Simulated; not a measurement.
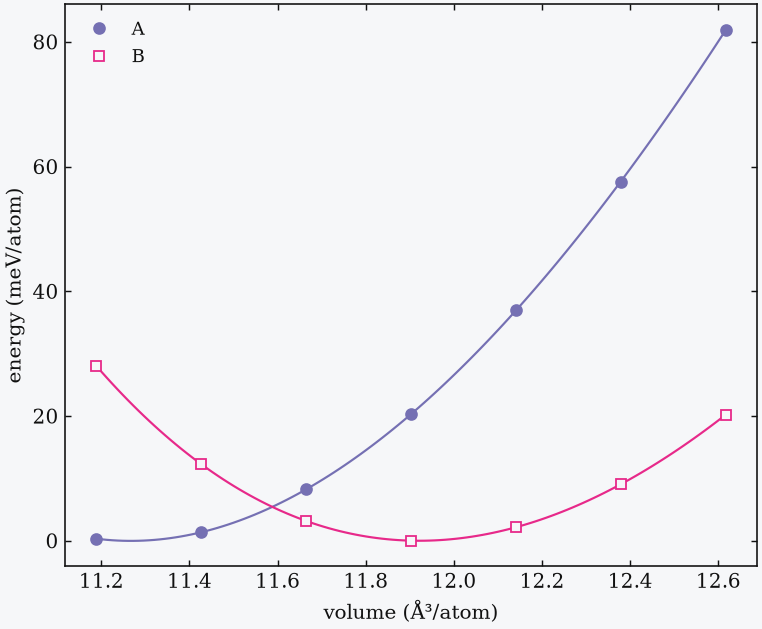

The figure compares two calculations of the energy against volume, each curve from its own zero. The first is for CrAgO₂, space group R-3m (No. 166).

The cell holds 4 atoms.

How it was computed, with an electronic-structure code: plane-wave DFT, collinear spins; energies at scaled volumes of the given cell, shape and fractions fixed, counted from the fit's minimum, third-order Birch-Murnaghan fit. Level: LDA, collinear spin.

k mesh 10×10×10; occupations Fermi–Dirac; smearing width 0.05 eV; potentials built-in PAW; wave cutoff 420 eV; density cutoff 1680 eV.

In the second, the level changes from LDA to r2SCAN. The second calculation uses wave cutoff 500.0 eV.

Which of A and B is the second calculation, and what did the change do?

Answer. B. The equilibrium volume rises from 11.27 to 11.92 Å³/atom (+5.8 %) and the bulk modulus falls from 202 to 177 GPa (−12 %).

For LDA, limits of the calculation: the atomic fractions, and in a volume scan the shape, are frozen while scaling, which makes layered, chain and framework solids too stiff.

For r2SCAN, limits of the calculation: state may lie high; the atomic fractions, and in a volume scan the shape, are frozen while scaling, which makes layered, chain and framework solids too stiff.

V0 and the bulk modulus come from third-order Birch–Murnaghan fits.

Wall time of the runs with 4 atoms in the input: LDA single point (7 runs), 7.7 to 11 s each; r2SCAN single point (7 runs), 18 to 21 s each; LDA equation of state, 66 s; r2SCAN equation of state, 2.2 min. They ran on 2 threads of AMD EPYC 7R43 (Zen 3). Each time covers all that its run computed. The hosts were shared, so the times are rough. The program was a development build.
